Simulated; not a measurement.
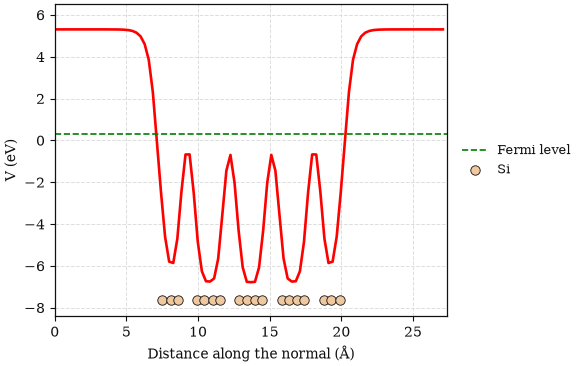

Plane-averaged electrostatic potential energy of an electron across the slab; circles at the bottom mark the heights of the atoms.

This input was run:

```
crystal:
  lattice:
    - [3.8319083593, 0.0, 0.0]
    - [-1.9159541796, 7.1576058301, 0.0]
    - [0.0, 0.0, 27.3702943358]
  atoms:
    - { symbol: Si, position: [0.5110620665, 0.0221241331, 0.2740197057] }
    - { symbol: Si, position: [0.0964175084, 0.1928350168, 0.2962733248] }
    - { symbol: Si, position: [0.3643307709, 0.7286615418, 0.3141777818] }
    - { symbol: Si, position: [0.850628379, 0.701256758, 0.3635419911] }
    - { symbol: Si, position: [0.1185416415, 0.2370832829, 0.3814464481] }
    - { symbol: Si, position: [0.7038970833, 0.4077941666, 0.4037000671] }
    - { symbol: Si, position: [0.9718103458, 0.9436206916, 0.4216045242] }
    - { symbol: Si, position: [0.4581079539, 0.9162159078, 0.4709687334] }
    - { symbol: Si, position: [0.7260212164, 0.4520424328, 0.4888731905] }
    - { symbol: Si, position: [0.3113766583, 0.6227533165, 0.5111268095] }
    - { symbol: Si, position: [0.5792899207, 0.1585798415, 0.5290312666] }
    - { symbol: Si, position: [0.0655875288, 0.1311750577, 0.5783954758] }
    - { symbol: Si, position: [0.3335007913, 0.6670015827, 0.5962999329] }
    - { symbol: Si, position: [0.9188562332, 0.8377124664, 0.6185535519] }
    - { symbol: Si, position: [0.1867694957, 0.3735389913, 0.6364580089] }
    - { symbol: Si, position: [0.6730671038, 0.3461342075, 0.6858222182] }
    - { symbol: Si, position: [0.9409803663, 0.8819607325, 0.7037266752] }
    - { symbol: Si, position: [0.5263358081, 0.0526716162, 0.7259802943] }
basis:
  ecutwfc: 420
kpoints:
  mp_grid: { grid: [7, 4, 1] }
hamiltonian:
  xc: lda
scf:
  occupations: { method: gaussian, width: 0.05 }
output:
  forces: true
  stress: true
  eigenvalues: true
  write_density: true
  write_potential: true
  elf: true
  volumetric_format: npy
efield:
  axis: 3
  dipole_correction: true
  ramp_width: 0.04
```

Launched with:
```bash
dft run input.yaml --threads 2 --pin off --max-ram 5120MiB --backend cpu --events-out ev --progress --plain --runs-dir out
```

**Read off the work function of each face.**

The work function is 4.98 eV, the same on both faces. The two vacuum levels agree, so the slab has no net dipole along its normal.

**How thick are slab and vacuum?**

The outermost atoms are 12.4 Å apart, which leaves 15.0 Å of vacuum in a cell 27.4 Å high.

The atoms aren't at rest in this cell (largest force 1.0 eV/Å), so the relaxed material can differ.

Timing: the LDA single point behind this (18 atoms in its input) took 23 s on 2 threads of Intel Xeon 6975P-C (Granite Rapids), with a peak memory of 1 GiB. The host was shared, and the program was a development build.
